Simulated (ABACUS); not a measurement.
## VH₂: 7 runs along one coordinate

System: VH₂ (Fm-3m, 3 atoms in the cell).
Method: Kohn-Sham DFT of a periodic cell, PBE, PseudoDojo NC SR 0.4.1 PBE standard, spin-polarised (ABACUS 3.10.1).

The 7 runs differ only in the geometry, by an even scaling of the cell at fixed fractional positions. The structure derives from an entry of the Crystallography Open Database.

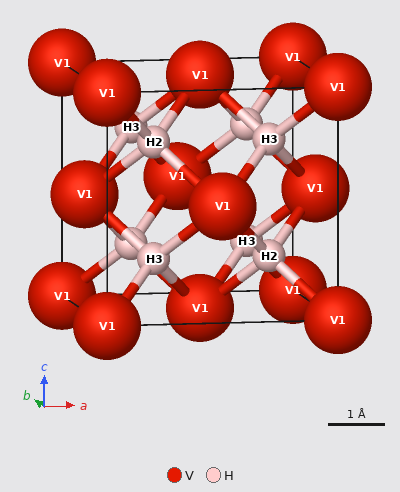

Figure 1. The structure of run 4 (ball-and-stick view of the cell 4 times as large as that of the calculation, set on its symmetry axes, seen slightly off an axis; atoms are numbered from 1 in the order of the input).

## Input file of run 4
```
INPUT_PARAMETERS
suffix              VH2
calculation         scf
basis_type          pw
pseudo_dir          ./
symmetry            1
dft_functional      pbe
ecutwfc             84
pseudo_rcut         10
nspin               2
nbands              13
ks_solver           dav
smearing_method     fd
smearing_sigma      0.00367493
scf_thr             1e-08
scf_nmax            100
mixing_type         broyden
mixing_beta         0.4
cal_force           1
cal_stress          1
kpar                4
```

## File STRU of run 4
```
ATOMIC_SPECIES
V 50.9415 V.upf
H 1.0080 H.upf

LATTICE_CONSTANT
1.8897261246

LATTICE_VECTORS
0.0000000000 2.1355000000 2.1355000000
2.1355000000 0.0000000000 2.1355000000
2.1355000000 2.1355000000 0.0000000000

ATOMIC_POSITIONS
Direct

V
0.0
1
0.0000000000 0.0000000000 0.0000000000 1 1 1 mag 2

H
0.0
2
0.7500000000 0.7500000000 0.7500000000 1 1 1 mag 0
0.2500000000 0.2500000000 0.2500000000 1 1 1 mag 0
```

## File KPT of run 4
```
K_POINTS
0
Gamma
11 11 11 0 0 0
```

Command:
```bash
OMP_NUM_THREADS=1 mpirun -np 4 abacus > log
```

Run 6 differs from it as follows:
```diff
-0.0000000000 2.1355000000 2.1355000000
-2.1355000000 0.0000000000 2.1355000000
-2.1355000000 2.1355000000 0.0000000000
+0.0000000000 2.1636019069 2.1636019069
+2.1636019069 0.0000000000 2.1636019069
+2.1636019069 2.1636019069 0.0000000000
```

## Results, with one run withheld

```csv
run,volume per atom (Å³),"free energy per atom, from the lowest run given (meV)",pressure (GPa)
1,6.103,1.12,3.32
2,6.233,0.00,−0.49
3,6.363,1.82,−3.94
4,6.492,6.27,−7.04
5,6.622,13.11,−9.82
6,6.752,?,?
7,6.882,32.99,−14.59
```

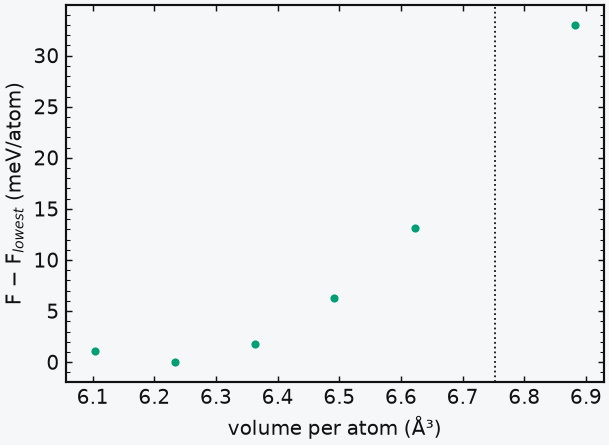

Figure 2. Free energy per atom of the runs given; the dotted line marks run 6.

Fit the runs given and predict run 6.

A cubic polynomial in V^(−2/3) (the Birch–Murnaghan form), fitted to the 6 runs given, misses them by at most 0.01 meV per atom. With x = V^(−2/3) − 0.28887 Å⁻², it reads F = 4.2127 − 1220 x + 87430 x² + 32275 x³ (meV per atom). At run 6 it gives 22.09 meV per atom, and the run itself gives 22.09. The slope of the fit gives a pressure −dF/dV of −12.29 GPa there, and the run prints −12.33 GPa. The fit has its minimum at 6.215 Å³ per atom, where V d²F/dV² gives 177 GPa: the bulk modulus at this level, since symmetry fixes the shape and the positions.

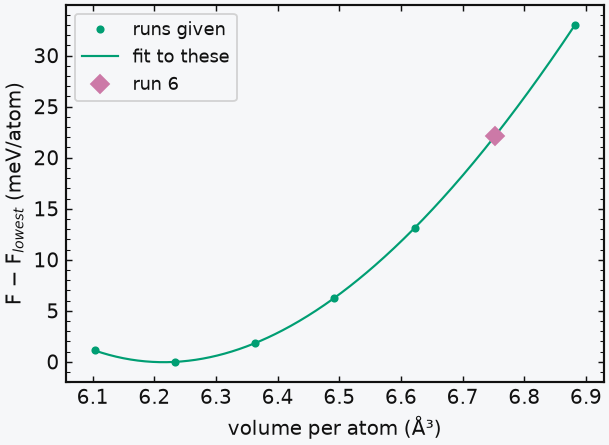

Figure 3. The fit and the withheld run.

## Some lines of the output (run 6)
```
[...]
 E_Fermi        0.9161924187         12.4654373593
 E_Fermi        0.9204452424         12.5232999930
 E_Fermi        0.9206171015         12.5256382572
 E_Fermi        0.9210931730         12.5321155419
 E_Fermi        0.9211399533         12.5327520205
 E_Fermi        0.9211516386         12.5329110067
 E_Fermi        0.9211578985         12.5329961778
 E_Fermi        0.9211804634         12.5333031884
 E_KS(sigma->0) -149.9920577206      -2040.7466397446
 E_Fermi        0.9211844668         12.5333576571
 final etot is -2040.7532221 eV
 EFERMI = 12.533357657 eV
 TOTAL-PRESSURE: -123.293436 KBAR
 !FINAL_ETOT_IS -2040.7532220695768501 eV
```

Time and hardware: 7 timed runs behind this (PBE equation of state; inputs of 3 atoms) took 8 to 13 s of wall time each (median 10 s), on 4 MPI ranks of Intel Xeon 6975P-C (Granite Rapids). The hosts were shared with other jobs, which can slow a run.
